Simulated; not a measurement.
Ti10SO19 (cell with a defect)

The calculation's input:

```
crystal:
  lattice:
    - [-1.8995999942, -5.6987999826, 4.8488731938]
    - [-5.6987999826, 1.8995999942, -4.8488731938]
    - [5.6987999826, -1.8995999942, -4.8488731938]
  atoms:
    - { symbol: Ti, position: [0.4, 0.8, 0.6] }
    - { symbol: Ti, position: [0.0, 0.0, 0.0] }
    - { symbol: Ti, position: [0.2, 0.4, 0.8] }
    - { symbol: Ti, position: [0.8, 0.6, 0.2] }
    - { symbol: Ti, position: [0.6, 0.2, 0.4] }
    - { symbol: Ti, position: [0.5, 0.25, 0.75] }
    - { symbol: Ti, position: [0.1, 0.45, 0.15] }
    - { symbol: Ti, position: [0.3, 0.85, 0.95] }
    - { symbol: Ti, position: [0.9, 0.05, 0.35] }
    - { symbol: Ti, position: [0.7, 0.65, 0.55] }
    - { symbol: S, position: [0.5, 0.0435185418, 0.5435185418] }
    - { symbol: O, position: [0.1, 0.2435185418, 0.9435185418] }
    - { symbol: O, position: [0.3, 0.6435185418, 0.7435185418] }
    - { symbol: O, position: [0.9, 0.8435185418, 0.1435185418] }
    - { symbol: O, position: [0.7, 0.4435185418, 0.3435185418] }
    - { symbol: O, position: [0.4, 0.5935185418, 0.3935185418] }
    - { symbol: O, position: [1.0, 0.7935185418, 0.7935185418] }
    - { symbol: O, position: [0.2, 0.1935185418, 0.5935185418] }
    - { symbol: O, position: [0.8, 0.3935185418, 0.9935185418] }
    - { symbol: O, position: [0.6, 0.9935185418, 0.1935185418] }
    - { symbol: O, position: [0.5, 0.4564814582, 0.9564814582] }
    - { symbol: O, position: [0.1, 0.6564814582, 0.3564814582] }
    - { symbol: O, position: [0.3, 0.0564814582, 0.1564814582] }
    - { symbol: O, position: [0.9, 0.2564814582, 0.5564814582] }
    - { symbol: O, position: [0.7, 0.8564814582, 0.7564814582] }
    - { symbol: O, position: [0.4, 0.0064814582, 0.8064814582] }
    - { symbol: O, position: [1.0, 0.2064814582, 0.2064814582] }
    - { symbol: O, position: [0.2, 0.6064814582, 0.0064814582] }
    - { symbol: O, position: [0.8, 0.8064814582, 0.4064814582] }
    - { symbol: O, position: [0.6, 0.4064814582, 0.6064814582] }
  host:
    lattice:
      - [-1.8995999942, 1.8995999942, 4.8488731938]
      - [1.8995999942, -1.8995999942, 4.8488731938]
      - [1.8995999942, 1.8995999942, -4.8488731938]
    atoms:
      - { symbol: Ti, position: [0.0, 0.0, 0.0] }
      - { symbol: Ti, position: [0.75, 0.25, 0.5] }
      - { symbol: O, position: [0.9564814582, 0.4564814582, 0.5] }
      - { symbol: O, position: [0.2064814582, 0.2064814582, 0.0] }
      - { symbol: O, position: [0.5435185418, 0.0435185418, 0.5] }
      - { symbol: O, position: [0.7935185418, 0.7935185418, 0.0] }
basis:
  ecutwfc: 420
  xc_grid: 2
kpoints:
  mp_grid: { grid: [2, 2, 2], shift: [0.5, 0.5, 0.5] }
hamiltonian:
  xc: pbe
scf:
  occupations: { method: gaussian, width: 0.02 }
output:
  forces: true
  stress: false
  eigenvalues: true
  charged_corrections: { defect_position: [0.5, 0.04351854, 0.54351854] }
  write_density: true
  write_potential: true
  elf: true
  volumetric_format: npy
relax:
  adjacent_minimum: "off"
  f_tol: 0.03
  max_steps: 40
```

Command:

```sh
dft run input.yaml --threads 8 --pin off --max-ram 16384MiB --backend cpu --events-out ev --progress --plain --runs-dir out
```

The fields are those of the run's last geometry, not of the input's.

Computed without spin polarisation.

Level of theory: DFT PBE, scalar-relativistic, plane waves, PAW.

In a PAW calculation such maps are meaningful between the atoms, not at the nuclei.

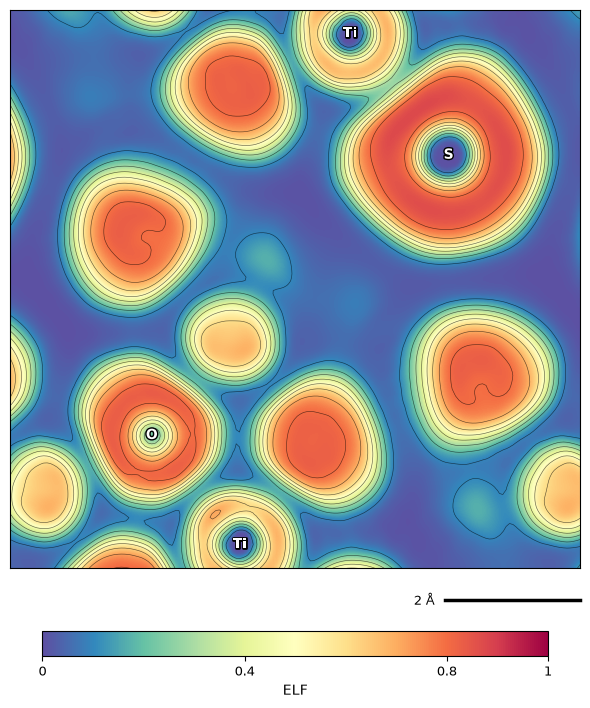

Figure 1. ELF on the (011̄) plane of the calculation cell.

### What does the map show?

The section cuts through Ti, S and O sites.
Atoms just off the plane (Ti, 0.5 Å away and O, 0.5 Å away) can leave unmarked features too.
The features right at Ti lie inside the PAW spheres, where the map follows smoothed inner orbitals and isn't to be read closely.

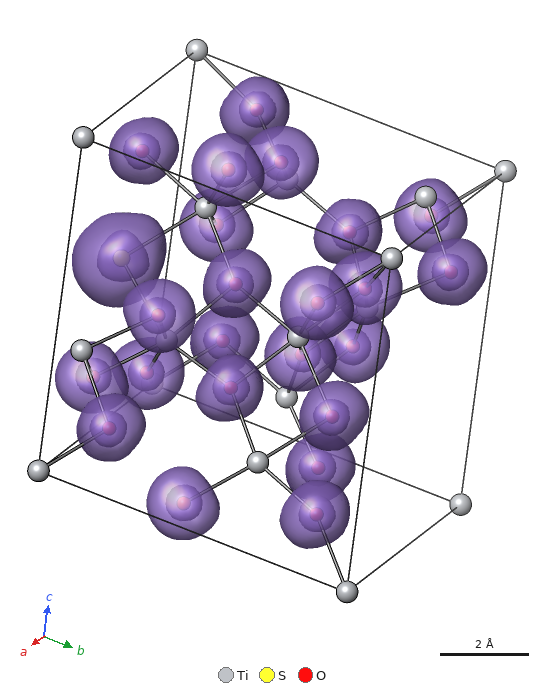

Figure 2. Isosurface of the electron localisation function at 0.75 (purple), seen at an oblique angle. Core shells and regions of very low density are left out. Sticks mark near contacts.

### Describe the localisation domains.

The surface consists of 19 regions wrapped around O (the valence shell of each) and one region wrapped around S (its valence shell), counted in one cell of 30 atoms. Regions shared between cells count once. Along the contacts the grid gives the following. Ti–O (1.83 Å): the ELF peaks at about 0.80 in the valence shell of O, 0.5 Å from its nucleus, and is about 0.25 at the midpoint: no shared electron pair shows on this line. Ti–S (2.24 Å): the ELF peaks at about 0.85 in the valence shell of S, 0.8 Å from its nucleus, and is about 0.50 at the midpoint.

### Does the calculation make it a metal, or give it a gap?

It is gapped, with a Kohn–Sham gap of 1.5 eV at the computed k-points (the band edges may lie off the mesh, which would make the gap smaller).

The PBE relaxation behind this (30 atoms in its input) took 44 s (wall time) on 8 threads of Arm Neoverse V2, with a peak memory of 1.3 GiB. The machine was shared, and the program was a development build.
